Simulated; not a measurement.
# Run report: SiO₂, single-point calculation

The run: single-point calculation of SiO₂ (I-42d, 6 atoms in the cell). Method and program: DFT, PBE, plane waves, PAW, no spin polarisation.

The structure derives from an entry of the Crystallography Open Database. Some settings of this run were made unusual or wrong on purpose. Figures and captions count atoms from 1; the log counts them from 0 in places.

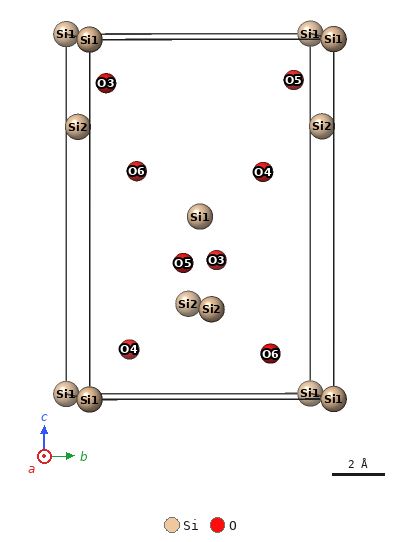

*The structure (ball-and-stick view of the cell 2 times as large as that of the calculation, set on its symmetry axes, seen at an oblique angle; atoms are numbered from 1 in the order of the input). An atom can appear more than once, as a periodic image.*

The input
```yaml
crystal:
  lattice:
    - [-4.74957958, 4.74957958, 6.97193764]
    - [4.74957958, -4.74957958, 6.97193764]
    - [4.74957958, 4.74957958, -6.97193764]
  atoms:
    - { symbol: Si, position: [0.0, 0.0, 0.0] }
    - { symbol: Si, position: [0.75, 0.25, 0.5] }
    - { symbol: O, position: [0.9670112707, 0.625, 0.8420112707] }
    - { symbol: O, position: [0.375, 0.2170112707, 0.3420112707] }
    - { symbol: O, position: [0.7829887293, 0.125, 0.1579887293] }
    - { symbol: O, position: [0.875, 0.0329887293, 0.6579887293] }
basis:
  ecutwfc: 420
kpoints:
  mp_grid: { grid: [8, 8, 8] }
hamiltonian:
  xc: pbe
scf:
  occupations: { method: gaussian, width: 0.02 }
  max_iter: 80
output:
  forces: true
  eigenvalues: true
  stress: true
```

Run on 4 threads of Arm Neoverse V2, 24 GiB of memory available, shared host.

Launched with:
```bash
dft run input.yaml --threads 4 --pin off --max-ram 12288MiB --backend cpu --events-out ev --progress --plain --runs-dir out
```

Output
```
Engine: dft, aarch64-unknown-linux-gnu
Pseudopotentials: kind: paw
Pseudopotential: Si, paw, valence charge 4, recommended cutoff 420 eV (normal), Si.paw
Pseudopotential: O, paw, valence charge 6, recommended cutoff 420 eV (normal), O.paw
Functional definition: PBE
  parameter kappa = 0.804
  parameter beta = 0.06672455060314922
  exchange = pbe_x(kappa = kappa, mu = beta*pi^2/3)
  correlation = pbe_c(beta = beta)
Crystal: 6 atoms, lattice volume = 629.106 Å³
Basis set: ecut = 420 eV, 12343 PW (Γ), exchange–correlation on 144×144×144 points (8 copies of the dense FFT grid, shifted against one another)
Bands: 22, of which v1, the nominal top of the filled ones, is band 16 counted from 1 (15 counted from 0)
Symmetry: 8 space group operations
Space group: I-42d (ITA 122), of the structure as read, at distance tolerance 8.6e-5 Å
k-points: 59 of 512 (time reversal used)
Non-local potential: Si, projectors of the file, l = 0: 2, l = 1: 2, l = 2: 2
Non-local potential: O, projectors of the file, l = 0: 2, l = 1: 2, l = 2: 1
PAW form: soft (Blöchl's): semilocal exchange-correlation on the pseudo side does not see the compensation charge
PAW one-centre angular grid: Si, 110 points (default); XC on 64 Gauss nodes
PAW one-centre angular grid: O, 110 points (default); XC on 64 Gauss nodes
Initial density: superposition of atomic densities (neutral atoms: chi_scale 0, normalization atom), corrected by the library's trained network
Initial wavefunctions: pseudopotential atomic-orbital guess
Functional: x = pbe(κ = 0.804, μ = 0.2195149727645171), c = pbe(β = 0.06672455060314922)
SCF iter   1: F=—  HF=-3514.313468 eV  |F-HF|=—  |Δ(HF+E_count)|=         —  Δρ=1.59e-2  dr2=7.49e-1  ethr=1.77e-3  ⟨swp⟩=9.6  Hψ=7214  notcnv=0
preconditioner: auto → LDOS  [metal: Δε(μ)=0.002 eV  Ē_g=2.340 eV  σ=0.020 eV  W_gap=0.05  n_scr=58 (ndim 8)  ℏωp=7.3 eV  f_vac=0.628  D(μ)=147.02/eV (n_scr^D=2894)  β→1.0]
SCF iter   2: F=—  HF=-3514.780933 eV  |F-HF|=—  |Δ(HF+E_count)|=   4.67e-1  Δρ=4.23e-2  dr2=3.31e0  ethr=1.77e-3  ⟨swp⟩=3.0  Hψ=3068  notcnv=0  recentre
preconditioner: auto → Resta (q_TF=auto, 1.661 Å⁻¹)  ε∞=10.2  [insulator: Δε(μ)=0.094 eV  Ē_g=2.394 eV  σ=0.020 eV  W_gap=1.00  n_scr=58 (ndim 8)  ℏωp=7.3 eV  f_vac=0.646  D(μ)=0.04/eV (n_scr^D=0)  ε∞_Penn≈10.2  vacuum switching on, ρ_ref=4.2e-4 e/Å³  β→0.5]
SCF iter   3: F=—  HF=-3514.272185 eV  |F-HF|=—  |Δ(HF+E_count)|=   5.09e-1  Δρ=1.59e-2  dr2=4.95e-1  ethr=1.77e-3  ⟨swp⟩=2.0  Hψ=2242  notcnv=0
SCF iter   4: F=—  HF=-3514.254009 eV  |F-HF|=—  |Δ(HF+E_count)|=   1.82e-2  Δρ=1.23e-2  dr2=2.66e-1  ethr=1.55e-3  ⟨swp⟩=1.0  Hψ=1770  notcnv=0
SCF iter   5: F=—  HF=-3514.251129 eV  |F-HF|=—  |Δ(HF+E_count)|=   2.88e-3  Δρ=3.59e-3  dr2=2.95e-2  ethr=8.32e-4  ⟨swp⟩=1.0  Hψ=1298  notcnv=0
SCF iter   6: F=—  HF=-3514.255425 eV  |F-HF|=—  |Δ(HF+E_count)|=   4.30e-3  Δρ=1.29e-3  dr2=7.50e-3  ethr=9.21e-5  ⟨swp⟩=1.0  Hψ=1298  notcnv=0
SCF iter   7: F=—  HF=-3514.272708 eV  |F-HF|=—  |Δ(HF+E_count)|=   1.73e-2  Δρ=1.24e-2  dr2=2.65e-1  ethr=2.34e-5  ⟨swp⟩=2.0  Hψ=1534  notcnv=0  recentre
SCF iter   8: F=—  HF=-3514.274691 eV  |F-HF|=—  |Δ(HF+E_count)|=   1.98e-3  Δρ=8.62e-4  dr2=2.68e-3  ethr=2.34e-5  ⟨swp⟩=2.0  Hψ=1528  notcnv=0
SCF iter   9: F=—  HF=-3514.284596 eV  |F-HF|=—  |Δ(HF+E_count)|=   9.91e-3  Δρ=2.73e-3  dr2=1.29e-2  ethr=8.38e-6  ⟨swp⟩=2.0  Hψ=2193  notcnv=0  recentre
SCF iter  10: F=—  HF=-3514.284326 eV  |F-HF|=—  |Δ(HF+E_count)|=   2.70e-4  Δρ=9.00e-5  dr2=3.53e-5  ethr=8.38e-6  ⟨swp⟩=1.0  Hψ=1298  notcnv=0
SCF iter  11: F=—  HF=-3514.284497 eV  |F-HF|=—  |Δ(HF+E_count)|=   1.71e-4  Δρ=5.77e-5  dr2=1.17e-5  ethr=1.10e-7  ⟨swp⟩=2.8  Hψ=2238  notcnv=0
SCF iter  12: F=—  HF=-3514.284497 eV  |F-HF|=—  |Δ(HF+E_count)|=   3.52e-7  Δρ=1.12e-5  dr2=5.08e-7  ethr=3.66e-8  ⟨swp⟩=2.1  Hψ=1911  notcnv=0
SCF iter  13: F=-3514.284496 eV  HF=-3514.284497 eV  |F-HF|=6.09e-7  |Δ(HF+E_count)|=   4.85e-7  Δρ=5.08e-6  dr2=9.66e-8  ethr=3.13e-10  ⟨swp⟩=2.8  Hψ=5052  notcnv=0
SCF 1 converged in 13 iterations: F = -3514.284496 eV  dr2 = 9.66e-8
  greatest PAW one-centre occupation: 0.881 electrons in one spin orbital (limit 2), on the O atom at site 5 (counted from 0), in its partial waves of l = 0
```

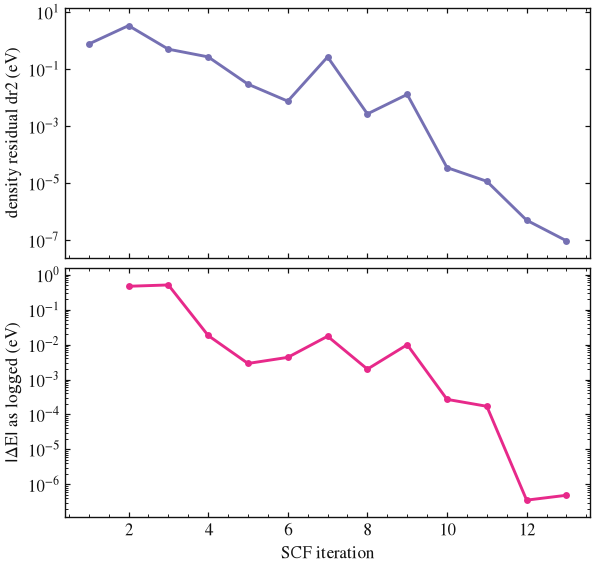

*Convergence of the self-consistent field: density residual dr2 and size of the energy change against the SCF iteration.*

The residual falls unevenly and jumps up by a factor of two or more 3 times on the way down.

```
SCF converged after 13 iterations
Free energy (F): -3514.284496 eV
Harris-Foulkes:  -3514.284497 eV  (|F-HF|=6.09e-7)
Internal energy: -3514.250596 eV  (E = F + TS)
E sigma→0 (E₀):  -3514.267546 eV
Entropy (-TS):   -0.033900 eV (-5.650 meV/atom)
Fermi energy:    -5.629193 eV
--- Per-component energies (eV) ---
  E_band       = -329.328448
  E_kinetic    = 719.819387
  E_local      = -3099.866840  (includes V_loc(G=0)·N_el)
  E_nonlocal   = 246.487577
  E_hartree    = 1186.437131
  E_xc         = -379.649365
  E_vxc        = -433.967905  (∫ρ·V_xc dr)
  E_paw        = -1646.145918  (= ΣΔE_a)
  E_vpaw       = -134.696674  (= ΣTr[D̂ρ^β])
  E_aug_tail   = 0.008917  (compensation charges beyond the density's cutoff)
  E_ewald      = -541.341485
  E_smearing   = -0.033900  (= −TS)
  E_closure    = -0.000000  (closes the sum)
  Σ components = -3514.284496   (vs F -3514.284496, Δ=0.00e0)
--- Forces (eV/Å), atoms counted from 1 ---
  atom   1  Si     0.00000000    -0.00000000     0.00000000
  atom   2  Si     0.00000000     0.00000000     0.00000000
  atom   3  O      0.00000000    -0.72295967    -0.00000000
  atom   4  O     -0.72295967     0.00000000    -0.00000000
  atom   5  O     -0.00000000     0.72295967     0.00000000
  atom   6  O      0.72295967     0.00000000     0.00000000
  max |Σ_I F_I| component: 2.22e-16 eV/Å
--- Stress (GPa, compression-positive) ---
       -2.954872      -0.000000       0.000000
       -0.000000      -2.954872      -0.000000
        0.000000      -0.000000      -2.841302
  P = ⅓ Tr σ = -2.9170 GPa (-29.170 kbar)
--- Band table (eV; the first three rows and the last of 59) ---
  k-point 0: bands = ["-20.4649", "-20.4529", "-20.4529", "-20.4524", "-11.8046", "-11.6426", "-6.4965", "-6.4965", "-6.4500", "-5.8115", "-5.7375", "-5.7375", "-5.6739", "-5.6659", "-5.6285", "-5.6285", "-5.6143", "-5.5594", "-4.2199", "-4.2199", "-4.1745", "-3.4835"]
  k-point 1: bands = ["-20.4644", "-20.4533", "-20.4529", "-20.4525", "-11.7988", "-11.6491", "-6.4914", "-6.4726", "-6.4473", "-5.8166", "-5.7578", "-5.7477", "-5.6728", "-5.6638", "-5.6357", "-5.6312", "-5.6138", "-5.5789", "-4.2071", "-4.1860", "-4.1546", "-3.4906"]
  k-point 2: bands = ["-20.4631", "-20.4546", "-20.4528", "-20.4525", "-11.7820", "-11.6675", "-6.4782", "-6.4463", "-6.3979", "-5.8549", "-5.8129", "-5.7732", "-5.6705", "-5.6578", "-5.6508", "-5.6347", "-5.6158", "-5.6041", "-4.1752", "-4.1521", "-4.0515", "-3.5223"]
  k-point 58: bands = ["-20.4587", "-20.4587", "-20.4529", "-20.4529", "-11.7258", "-11.7258", "-6.4675", "-6.4675", "-6.1272", "-6.1272", "-5.8000", "-5.8000", "-5.6734", "-5.6734", "-5.6381", "-5.6381", "-5.6242", "-5.6242", "-4.1517", "-4.1517", "-3.7846", "-3.7846"]
```

Outcome

- outcome: converged
- space group (tolerance 0.01 Å): I-42d (122)
- electrons treated: 32
- free energy: −3514.2845 eV
- Fermi energy: −5.629 eV
- gap on the k-point mesh: none (metallic)
- pressure: −2.92 GPa
- largest force (length of the vector): 0.723 eV/Å
- wall time: 20 s (CPU time 78 s)
- peak memory: 1.2 GiB

Diagnosis

The input was spoiled on purpose: a lattice typed in bohr (`crystal.lattice`). Numbers in bohr are read as ångström, so the cell is 1.89 times too large and the atoms hardly bond. The program still converged; that alone doesn't make its numbers results for the intended system.
